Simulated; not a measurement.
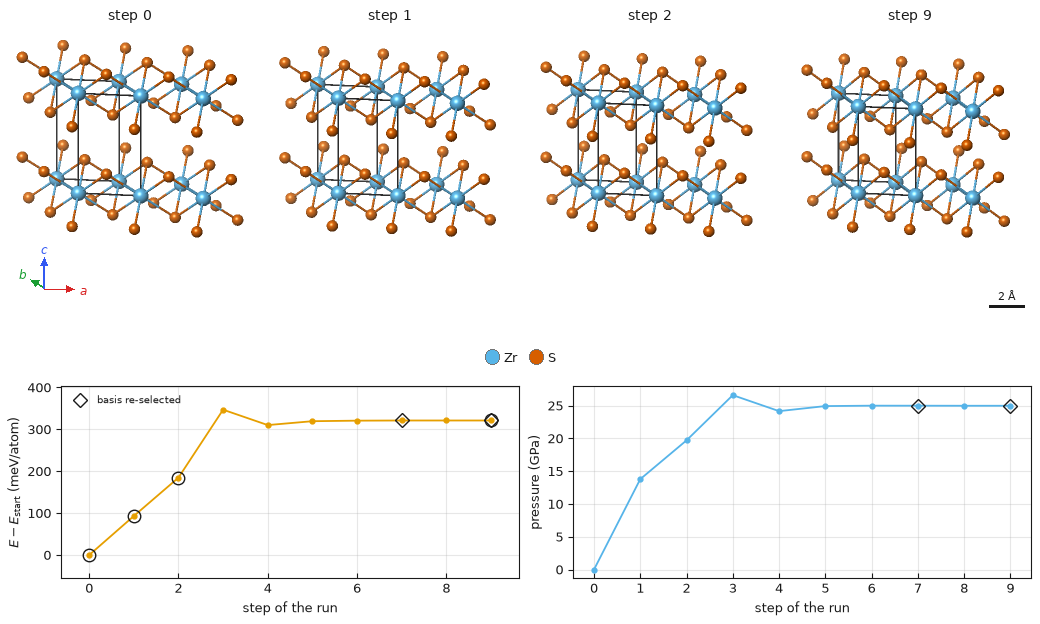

Frames of a relaxation of solid ZrS2 (set up in P-3m1), marked on the history of the run. A ball-and-stick model of the cell of the calculation, repeated 2 × 1 × 1 with one cell outlined, seen slightly off an axis.

Case: relaxed at 25 GPa.

The calculation used an electronic-structure code, DFT PBEsol, scalar-relativistic, plane waves, PAW.

Input file:
```yaml
crystal:
  lattice:
    - [3.627375088, 0.0, 0.0]
    - [-1.813687544, 3.1413989753, 0.0]
    - [0.0, 0.0, 5.8874527414]
  atoms:
    - { symbol: Zr, position: [0.0, 0.0, 0.0] }
    - { symbol: S, position: [0.3333333333, 0.6666666667, 0.2468122951] }
    - { symbol: S, position: [0.6666666667, 0.3333333333, 0.7531877049] }
basis:
  ecutwfc: 420
kpoints:
  mp_grid: { grid: [12, 12, 6] }
hamiltonian:
  xc: pbesol
scf:
  occupations: { method: fixed }
output:
  forces: true
  stress: true
  eigenvalues: true
  write_density: true
  write_potential: true
  elf: true
  volumetric_format: npy
relax:
  adjacent_minimum: "off"
  f_tol: 0.001
  max_steps: 60
  cell: { stress_tol: 0.02, p_target: 25.0 }
```

Run as
```bash
dft run input.yaml --threads 1 --pin off --max-ram 3072MiB --backend cpu --events-out ev --progress --plain --runs-dir out
```

**Describe the path.**

The energy rises by 321 meV per atom in 7 accepted moves (9 points after the start). With the target pressure of 25 GPa, the enthalpy E + pV changes by −624 meV per atom. Largest force component: 0.00037 eV/Å at the start, 0.00055 eV/Å at the end. The pressure goes from 0.00 to 24.98 GPa. At 2 points the geometry stayed and the basis and grid were re-selected for the new cell (energy shift of 0.4 meV per atom at most each time). The largest moves relative to the cell, 0.27 Å, are those of S2 and S3. S2 goes along +c. Zr stays in place. The drawn cell changes as follows: a = b 3.627 → 3.324 Å (−8.4 %), c 5.887 → 5.112 Å (−13.2 %); the volume changes by −27.1 %. Among the contacts that change: S2–S3 3.643 → 2.812 Å, Zr1–Zr1 3.627 → 3.324 Å, Zr1–S2 2.549 → 2.453 Å. Bond angles that change, for instance: Zr1–S2–Zr1 90.7° → 85.3°, S2–Zr1–S3 89.3° → 94.7°, S2–Zr1–S2 90.7° → 85.3°. The space group stays P-3m1 (No. 164). Energy changes below include the shifts from bases selected anew. From step 0 to 1: S atoms move most (0.06 Å), volume −13.6 %, energy +93.2 meV per atom. From step 1 to 2: S atoms move most (0.11 Å), volume −9.2 %, energy +91.7 meV per atom. From step 2 to 9: S atoms move most (0.10 Å), volume −7.1 %, energy +136 meV per atom.

```
step  E − E(0), meV/atom  largest force component, eV/Å  pressure, GPa  volume, Å³/atom                      note
   0                0.00                         0.0004           0.00           22.363                          
   1               93.17                         1.1775          13.79           19.325                          
   2              184.82                         0.8498          19.71           17.544                          
   3              346.99                         0.0840          26.60           16.159                          
   4              310.27                         0.0089          24.17           16.373                          
   5              319.52                         0.0036          24.94           16.310                          
   6              320.82                         0.0005          25.00           16.302                          
   7              321.21                         0.0014          24.99           16.302  same geometry, new basis
   8              321.21                         0.0005          24.98           16.302                          
   9              321.21                         0.0005          24.98           16.302  same geometry, new basis
```

Run time: the PBEsol cell relaxation behind this (3 atoms in its input) took 2 min of wall time on one thread of AMD EPYC (Zen 3), with a peak memory of 0.44 GiB. The host was shared, so the time is rough. The program was a development build.
